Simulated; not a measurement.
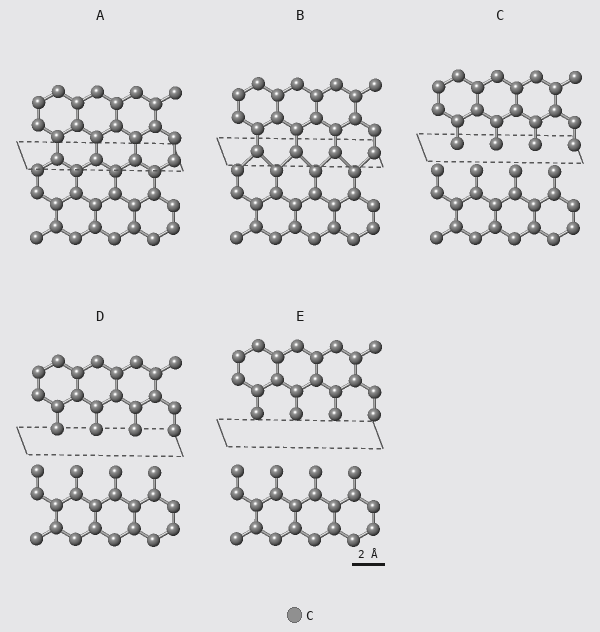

Frames of a one-coordinate scan of a crystal of C (P6/mmm). The picture is a ball-and-stick view of the layers on both sides of the dashed plane, seen from the side, nearly along that plane.

All numbers below come from an electronic-structure code, DFT r2SCAN, scalar-relativistic, plane waves, PAW. Set-up: plane-wave cutoff 500 eV; k-point mesh 7 × 24 × 6; occupations gaussian; smearing width 0.15 eV; no spin polarisation. Energies (free energies at the smearing named) are counted from the relaxed crystal.

What is being scanned?

The crystal is pulled apart rigidly along the normal of the (1 0 1) plane of the conventional cell, at a cut between a plane of C below and one of C above, 0.69 Å apart. In the frames the opening is 0.00 Å (A), 0.50 Å (B), 1.00 Å (C), 2.00 Å (D), 3.00 Å (E). One cut stands in each cell, which starts 10.3 Å high; nothing is relaxed, and the dashed outline marks the cut. Their energies are 0.00 J/m², 2.87 J/m², 6.83 J/m², 7.37 J/m², 7.24 J/m².

Limits of the set-up: without a dispersion correction the spacing of layers or molecules that only dispersion holds together is unreliable.

Time and hardware: 5 of the runs behind this (r2SCAN single point; inputs of 10 atoms) took 2.6 to 3.2 min of wall time each (median 2.8 min), on 2 threads of Intel Xeon Platinum 8488C (Sapphire Rapids). The hosts were shared with other jobs. The program was a development build.
